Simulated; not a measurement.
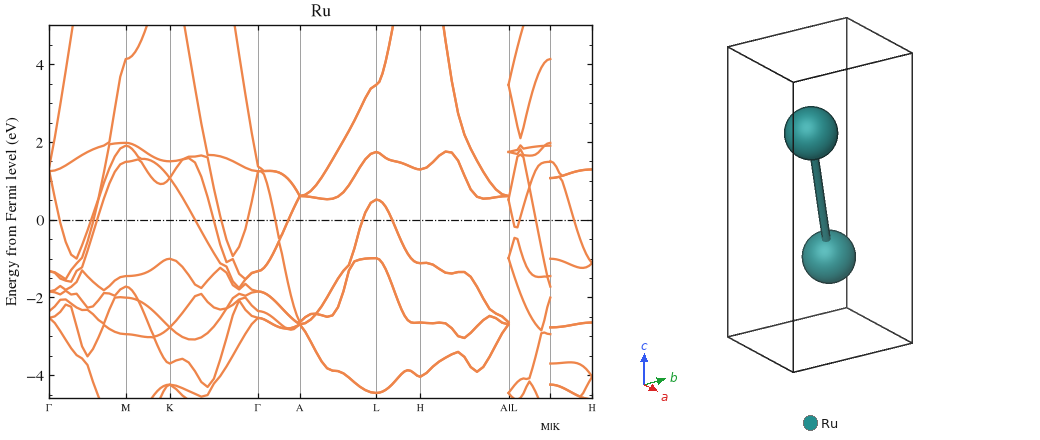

Band structure, beside the structure. Energies are counted from the Fermi level.

System: hcp Ru, space group P6_3/mmc (No. 194), 2 atoms in the cell.

```
Ru
1.0
     2.70580    0.00000    0.00000
    -1.35290    2.34329    0.00000
     0.00000    0.00000    4.28190
Ru
2
Cartesian
  1.3529 0.7811 3.2114
  0.0000 1.5622 1.0705
```

Level of theory: RPBE, built-in PAW, no spin polarisation, no spin-orbit coupling, 11×11×6 k mesh, 420 eV cutoff, Fermi-Dirac smearing of 0.05 eV.

Is there a gap at the Fermi level?

A metal: 4 bands cross the Fermi level along this path.

On which lines of the path do bands cross the Fermi level?

Bands cross the Fermi level on Γ–M, K–Γ, Γ–A, A–L, L–H, L–M and K–H, and not on M–K and H–A.

Which levels at H lie nearest to the Fermi level?

At H the nearest levels lie 1.12 eV below and 1.29 eV above the Fermi level.

The PAW data sets were made with another functional. The cell is at 9 GPa in this functional.

Time and hardware: the RPBE band structure behind this (2 atoms in its input) took 8.4 s of wall time on 2 threads of Intel Xeon at 2.5 GHz (Skylake/Cascade Lake), with a peak memory of 0.32 GiB. The host was shared, so the time is rough. The program was a development build.
